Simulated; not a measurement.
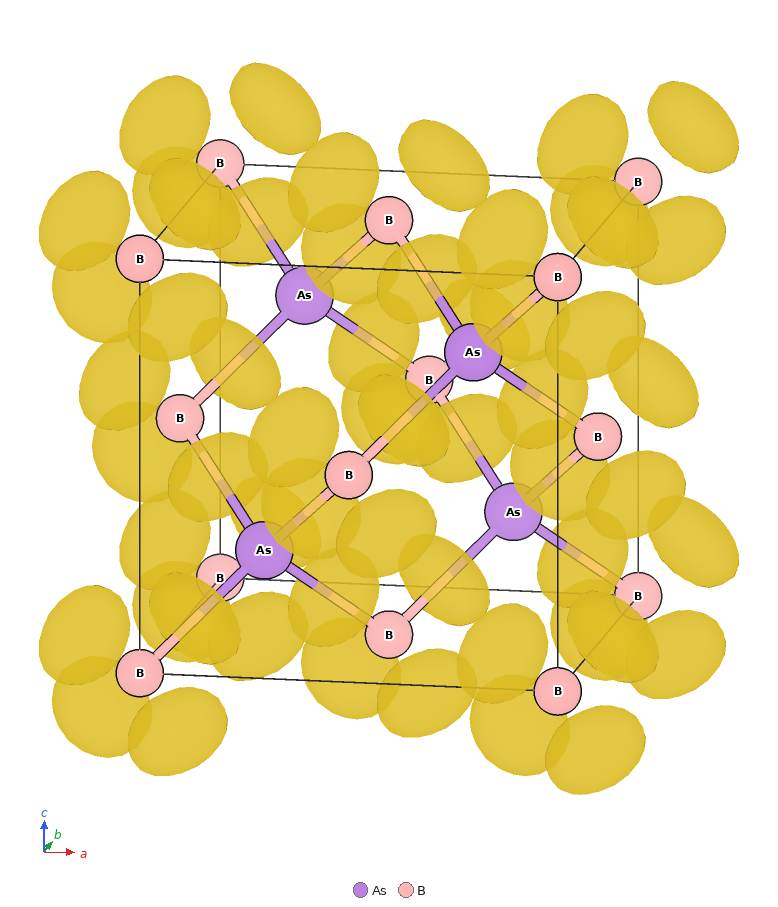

Figure. BAs. Isosurface of the electron localisation function at 0.75 (yellow), seen slightly off an axis. Only the valence region is drawn (cores and ρ < 0.01 e/Å³ removed). Sticks mark near contacts.

Space group F-43m.

Theory: Kohn-Sham DFT of a periodic cell, HSEsol, built-in PAW.

The calculation's input:

```
crystal:
  lattice:
    - [0.0, 2.3885, 2.3885]
    - [2.3885, 0.0, 2.3885]
    - [2.3885, 2.3885, 0.0]
  atoms:
    - { symbol: As, position: [0.75, 0.75, 0.75] }
    - { symbol: B, position: [0.0, 0.0, 0.0] }
hamiltonian:
  xc:
    exchange: hjs_pbesol
    correlation: pbesol
    exx: { coeff: 0.25, omega: 0.207 }
  pseudopotentials: { kind: paw }
kpoints:
  mp_grid: { grid: [5, 5, 5] }
scf:
  occupations: { method: fermi_dirac, width: 0.05 }
output:
  forces: true
  stress: true
  write_density: true
  write_potential: true
  elf: true
  volumetric_format: npy
relax:
  f_tol: 0.01
  max_steps: 40
  cell: { stress_tol: 0.05 }
```

Launched as:

```sh
dft run input.yaml --threads 2 --pin off --max-ram 5632MiB --backend cpu --events-out ev --progress --plain --runs-dir out
```

Below, planes, directions and counts refer to the conventional cell (a = 4.75 Å, b = 4.75 Å, c = 4.75 Å, α = 90.00°, β = 90.00°, γ = 90.00°).

The fields are those of the relaxed geometry.

Q: Where are the electrons localised?

A: The surface consists of 16 regions between bonded As–B atoms (shared pairs), counted in one cell of 8 atoms. Any copies at cell faces, edges or corners count once.

Values along the shortest contacts:
B–As (2.06 Å): the ELF peaks at about 0.90 between the atoms (localised, covalent bonding).

Q: Metal or insulator at this level of theory?

A: It is gapped, with a Kohn–Sham gap of 1.8 eV on the k-point mesh, an upper bound to the gap of this method.

Timing: the HSEsol cell relaxation behind this (2 atoms in its input) took 51 s of wall time on 2 threads of Intel Xeon at 2.7 GHz, with a peak memory of 0.69 GiB. The host was shared, so the time is rough. The program was a development build.
